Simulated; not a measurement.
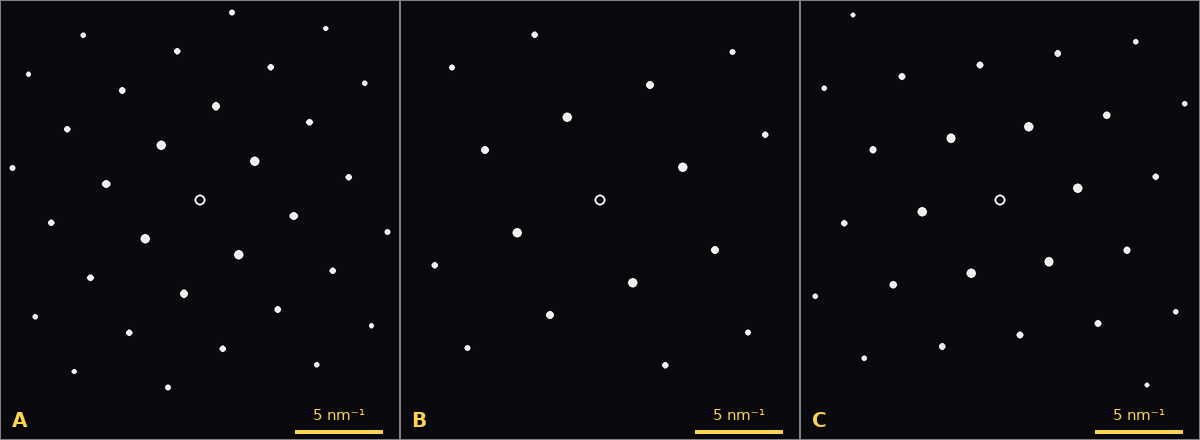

Kinematic electron diffraction patterns (300 kV, B = 0.5 Å², same scale, each along a low-index zone) of three structures of composition Pt, each relaxed at zero pressure with the program, DFT PBEsol, scalar-relativistic, plane waves, PAW.

The structures (standard cells):
1. Fm-3m (No. 225), a = 3.918 Å, 4 atoms; started from a database entry (measured or computed)
2. Im-3m (No. 229), a = 3.122 Å, 2 atoms; started from a database entry (measured or computed)
3. Pm-3m (No. 221), a = 2.587 Å, 1 atom; generated start, possibly hypothetical

Q: Which pattern belongs to which structure, and along which zone?

A: A is structure 3 along [001] or an equivalent direction: square net of 1 0 0 at d = 2.59 Å and 0 1 0 at d = 2.59 Å, 90.0° apart. B is structure 1 along [001] or an equivalent direction: square net of 2 0 0 at d = 1.96 Å and 0 2 0 at d = 1.96 Å, 90.0° apart. C is structure 2 along [111] or an equivalent direction: hexagonal net of -1 1 0 at d = 2.21 Å and -1 0 1 at d = 2.21 Å, 60.0° apart.

Q: Which structure lies lowest at this level of theory, and by how much?

A: Structure 1 (Fm-3m, 15.04 Å³ an atom) is the lowest of these; structure 2 (Im-3m, 15.21 Å³ an atom) lies about 110 meV an atom higher; structure 3 (Pm-3m, 17.31 Å³ an atom) lies about 540 meV an atom higher. These are static energies at 0 K; other structures, not shown, may lie lower still.

Time and hardware: 3 timed runs behind this (PBEsol cell relaxation) took 9.4 to 12 s of wall time each, on one thread (processor not recorded). The program was a development build.
